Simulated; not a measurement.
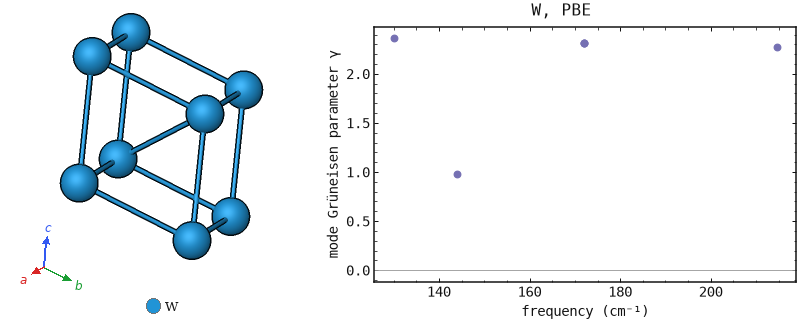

Plotted: mode Grüneisen parameters against frequency for W, space group Im-3m (No. 229). The cell is drawn beside the plot.

Starting cell:
```xyz
1
Lattice="-1.5918 1.5918 1.5918 1.5918 -1.5918 1.5918 1.5918 1.5918 -1.5918" Properties=species:S:1:pos:R:3 pbc="T T T"
W     0.0000    0.0000    0.0000
```

Method: mode Grüneisen parameters, minus d ln(frequency) over d ln(volume), from cells at 0.98 and 1.02 times the rest volume with shape and atoms relaxed, modes matched by rank; plane waves with PAW datasets, Γ-centred k mesh. Level: PBE, no spin polarisation.

```json
{"setting": "wave cutoff", "value": "420 eV"}
{"setting": "k mesh", "value": "20×20×20"}
{"setting": "occupations", "value": "Fermi–Dirac"}
{"setting": "smearing width", "value": "0.15 eV"}
{"setting": "phonon method", "value": "linear response"}
{"setting": "q mesh", "value": "2×2×2"}
```

Question: What range do the mode Grüneisen parameters cover, and does any mode soften under pressure?

Answer: They run from 0.98 to 2.36; none is negative, so every mode shown stiffens under compression.

Keep in mind: levels loosely converged; metal sensitive to the k mesh.

Wall-clock times: PBE single point (2 runs), 2.7 s each; PBE cell relaxation, 12 s; PBE phonon run (3 runs), 77 to 81 s each. They ran on one thread of Arm Neoverse V1. Each time covers all that its run computed. The hosts were shared, so the times are rough. The program was a development build.
